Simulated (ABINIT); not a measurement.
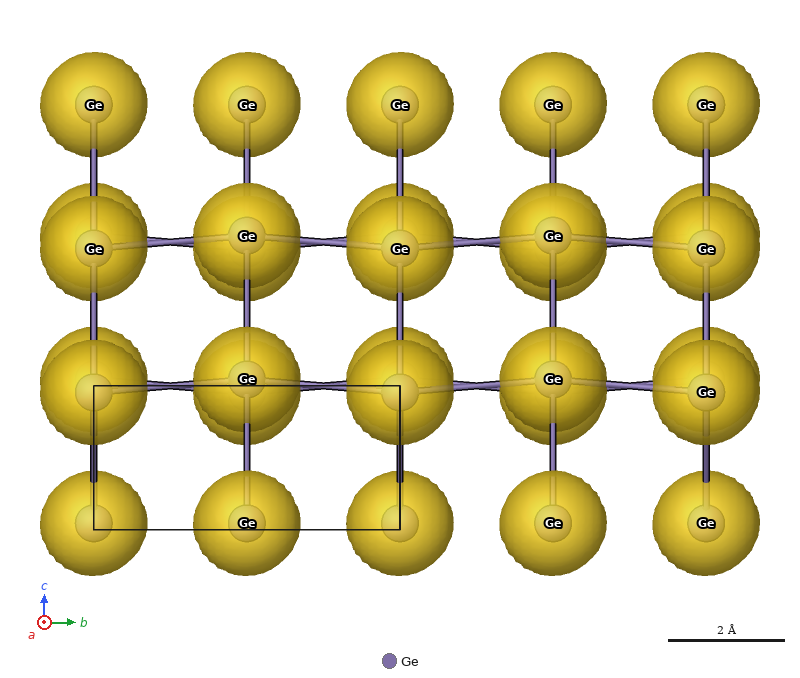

*Ge. Isosurface of the valence electron density at 0.8 e/Å³ (yellow), seen along the a axis. Sticks mark near contacts.*

Space group C2/m (the symbol depends on the tolerance); a cell that goes back to a database of computed crystals (as listed there, or changed since), not necessarily the ambient phase.

Theory: ABINIT 10.8.3, Kohn-Sham DFT of a periodic cell, PBE, JTH PAW PBE v2.0.

In a PAW calculation such maps are meaningful between the atoms, not at the nuclei.

Question: What does this surface tell about the bonding?

Answer: At this value the density breaks into separate islands; it holds about 75 % of the electrons treated as valence. It bridges none of the near contacts. It is pinched off along the sampled Ge–Ge (2.67 Å), Ge–Ge (2.81 Å) and Ge–Ge (2.87 Å) contacts. On the grid the lowest density along these lines, outside the cores, is 0.34 e/Å³ (Ge–Ge, 2.67 Å), 0.26 e/Å³ (Ge–Ge, 2.81 Å) and 0.23 e/Å³ (Ge–Ge, 2.87 Å).

The PBE single point behind this (2 atoms in its input) needed 9.6 min on one thread of Arm Neoverse V1. Command: `abinit run.abi > log 2>&1`. The host was shared, so the time is rough.
